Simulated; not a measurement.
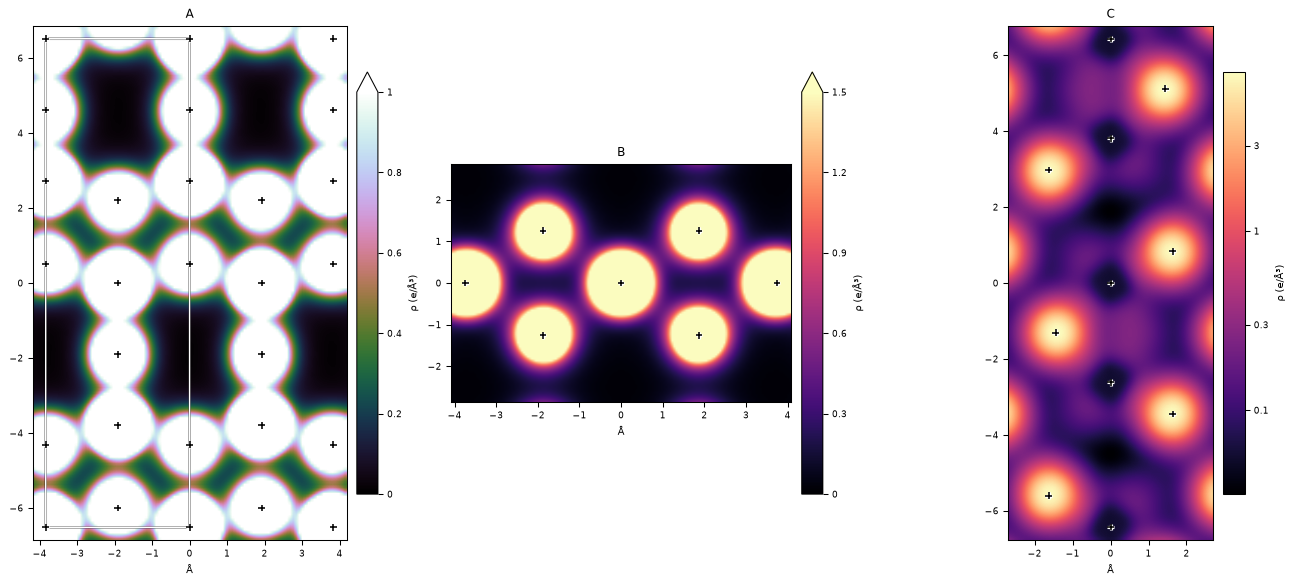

The valence charge density (pseudo) of 3 systems, each on a plane through atoms (crosses mark nuclei in the plane).

Method: DFT, PBE, plane waves, PAW.

System 1: Ta2O5, the (001) plane of the conventional cell. Space group Cmmm; a structure from a database of computed crystals, not necessarily the ambient phase; started from the database structure prototype, which need not be the ambient phase; computed pressure about 5 GPa in this cell.

```
Ta O
1.0
     3.83784    0.00000   -0.02990
     0.10164    0.00000   13.03342
     0.00000   -3.85785    0.00000
Ta O
4 10
Direct
  0.00000 0.14572 0.00000
  0.50000 0.64572 0.00000
  0.50000 0.35428 0.00000
  0.00000 0.85428 0.00000
  0.00002 0.14948 0.50000
  0.50002 0.64948 0.50000
  0.49999 0.35052 0.50000
  0.99999 0.85052 0.50000
  0.50000 0.18510 0.00000
  0.00000 0.68510 0.00000
  0.00000 0.31490 0.00000
  0.50000 0.81490 0.00000
  0.00000 0.00000 0.00000
  0.50000 0.50000 0.00000
```

System 2: ZrO2, the (010) plane of the conventional cell. Space group I4/mmm; started from the fluorite prototype, which need not be the ambient phase; changed on purpose from its base cell (epitaxial xy strain +4.0%); computed pressure about −11 GPa in this cell.

System 3: Al2O3, the (010) plane of the conventional cell. Space group R-3c; started from the corundum prototype, which need not be the ambient phase; changed on purpose from its base cell (hydrostatic strain -1.0%); computed pressure about 16 GPa in this cell.

```
CELL_PARAMETERS angstrom
4.71114 0.00000 0.00000
-2.35557 4.07996 0.00000
0.00000 0.00000 12.86483
ATOMIC_POSITIONS crystal
Al 0.33333 0.66667 0.01848
Al 0.00000 0.00000 0.35181
Al 0.66667 0.33333 0.68514
Al 0.66667 0.33333 0.18514
Al 0.33333 0.66667 0.51848
Al 0.00000 0.00000 0.85181
Al 0.33333 0.66667 0.31486
Al 0.00000 0.00000 0.64819
Al 0.66667 0.33333 0.98152
Al 0.00000 0.00000 0.14819
Al 0.66667 0.33333 0.48152
Al 0.33333 0.66667 0.81486
O 0.69329 0.00000 0.25000
O 0.35996 0.33333 0.58333
O 0.02663 0.66667 0.91667
O 0.30671 0.30671 0.25000
O 0.97337 0.64004 0.58333
O 0.64004 0.97337 0.91667
O 0.97337 0.33333 0.08333
O 0.64004 0.66667 0.41667
O 0.30671 0.00000 0.75000
O 0.66667 0.64004 0.08333
O 0.33333 0.97337 0.41667
O 0.00000 0.30671 0.75000
O 0.35996 0.02663 0.08333
O 0.02663 0.35996 0.41667
O 0.69329 0.69329 0.75000
O 0.00000 0.69329 0.25000
O 0.66667 0.02663 0.58333
O 0.33333 0.35996 0.91667
```

Which map belongs to which system?

Answer. Panel A is system 1, Ta2O5: the plane holds Ta and O. Ta–O (1.90 Å): ρ at the midpoint is about 1.1 e/Å³. Panel B is system 2, ZrO2: the plane holds Zr and O. Zr–O (2.25 Å): ρ is about 0.47 e/Å³ halfway. Panel C is system 3, Al2O3: the plane holds Al and O. Al–O (1.84 Å): ρ at the midpoint is about 0.67 e/Å³.

Run times: 3 timed runs behind this (PBE single point; inputs of 3 to 10 atoms) took 1.1 to 9.6 s of wall time each, on 2 threads of AMD EPYC 7R13 (Zen 3). Launch command of the longest: `dft run input.yaml --threads 2 --pin off --max-ram 29491MiB --backend cpu --events-out ev --progress --plain --runs-dir out`. The hosts were shared with other jobs. The program was a development build.
